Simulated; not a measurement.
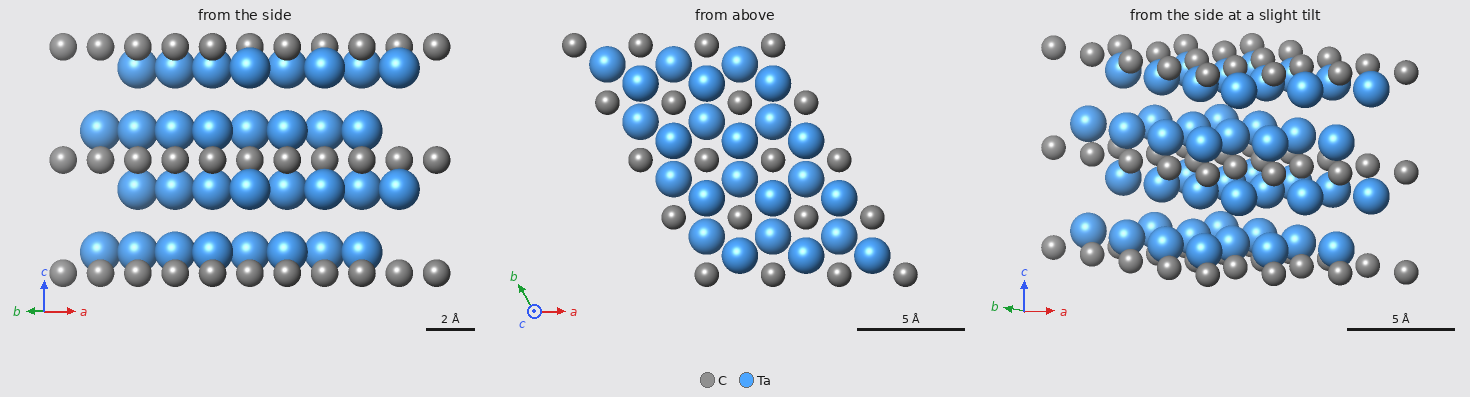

A spheres-only picture of a periodic slab, seen from the side, from above and from the side at a slight tilt. The surface normal points up in side views; the vacuum is left out. 3×4 cells are drawn in the plane, with atoms at the edges repeated.

The cell holds 4 Ta, 3 C. The slab was cut from bulk Ta2C (P-3m1).

### Name the terminations.

The top face ends in C, the bottom face in C. The two faces are alike.

### Give the thickness from the bottom atom to the top atom.

About 9 Å from the lowest to the highest atom.

### Write the layer sequence, upper face first.

Seven planes: C / Ta / Ta / C / Ta / Ta / C.

### Which (hkl) is this?

(0 0 1).

Provenance: a structure based on an entry of the Crystallography Open Database, from which, or from its relaxed cell, a slab was cut. The atoms were relaxed in a fixed cell with DFT PBE, scalar-relativistic, plane waves, PAW.

Time and hardware: the PBE relaxation behind this (7 atoms in its input) took 3.7 min (wall time) on one thread of Intel Xeon at 2.5 GHz (Skylake/Cascade Lake), with a peak memory of 0.49 GiB. The host was shared with other jobs. The program was a development build.
